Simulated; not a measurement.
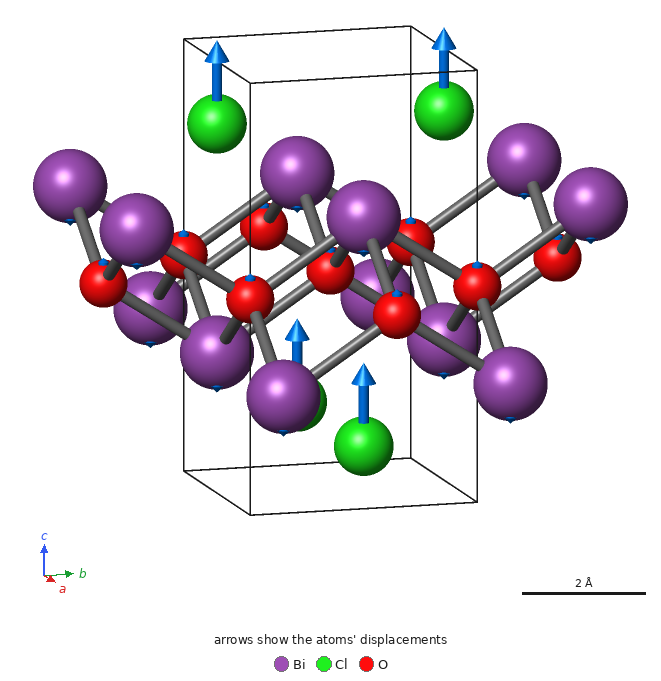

Lattice vibrations of solid BiClO, at the zone centre. The optical levels lie at 76 (×2), 101 (×2), 133, 150, 156 (×2), 198, 302 (×2), 403, 453 (×2), 476 cm⁻¹. One mode is drawn. The blue arrows give the relative displacements of the atoms. A ball-and-stick model of the cell of the calculation, seen slightly off an axis. Only the shorter bonds are drawn.

All numbers below come from an electronic-structure code, DFT LDA, scalar-relativistic, plane waves, PAW. Settings: plane-wave cutoff 420 eV; k-point mesh 6 × 6 × 4; occupations fixed; no spin polarisation.

Frequencies are those without the non-analytic (LO–TO) term.

> Which of these frequencies is the drawn mode's?

The level at 133 cm⁻¹. This is the A₂u mode, optical level 3 of 10, counted from below, infrared-active by symmetry. The Cl and O sublattices move against the Bi sublattice, along c; the kinetic energy is shared as Cl 84 %, Bi 16 %. Its infrared intensity is 6.5 (D/Å)²/amu.

Timing: the LDA phonon run behind this needed 18 min on 2 threads of Intel Xeon at 2.5 GHz (Skylake/Cascade Lake), with a peak memory of 1.5 GiB. The host was shared with other jobs. The program was a development build.
